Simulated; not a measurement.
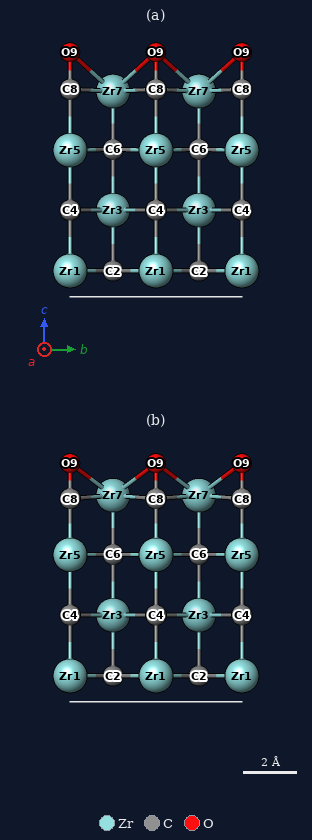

The structure of a slab of composition Zr4C4O (cut from the Fm-3m phase) before (top) and after (bottom) a constrained relaxation, at one scale.

The picture is a ball-and-stick view of the 2 × 2 repeat of the cell, outlined in the plane, without the vacuum, seen along the a axis.

Case: O put at a top C site. The slab is the (1 0 0) face of ZrC with O on it. 4 atoms are held fixed.

All numbers below come from an electronic-structure code, DFT PBEsol, scalar-relativistic, plane waves, PAW. Settings: plane-wave cutoff 420 eV; k-point mesh 9 × 9 × 1; occupations gaussian; smearing width 0.1 eV; no spin polarisation; dipole correction; atoms relaxed in a fixed cell; force threshold 0.03 eV/Å; at most 70 steps.

Q: Describe what moved and what it gained.

A: The energy falls by 0.383 eV per cell of the calculation in 4 accepted moves (5 points after the start). The largest force component left free by the constraints goes from 3.1 to 0.0083 eV/Å. 1 step only repeated the SCF at the same geometry. The atom that moves furthest is O9 (0.23 Å along the normal (−c)). Largest moves by element: O 0.23 Å, C 0.17 Å, Zr 0.03 Å. The cell doesn't change. Near-neighbour distances that change, for instance: Zr5–C8 2.342 → 2.158 Å, Zr7–O9 2.772 → 2.640 Å, C8–O9 1.420 → 1.361 Å, C6–Zr7 2.237 → 2.272 Å. Among the angles between lasting bonds that change: Zr7–O9–Zr7 114.8° → 124.3°, Zr5–C8–Zr7 88.2° → 93.1°, Zr7–C8–O9 91.8° → 86.9°. The run took roughly 2.1 core-minutes on a shared host.

Limits of the set-up: the periodic images lie only 3.3 Å apart, so the values are limited by the cell's size.
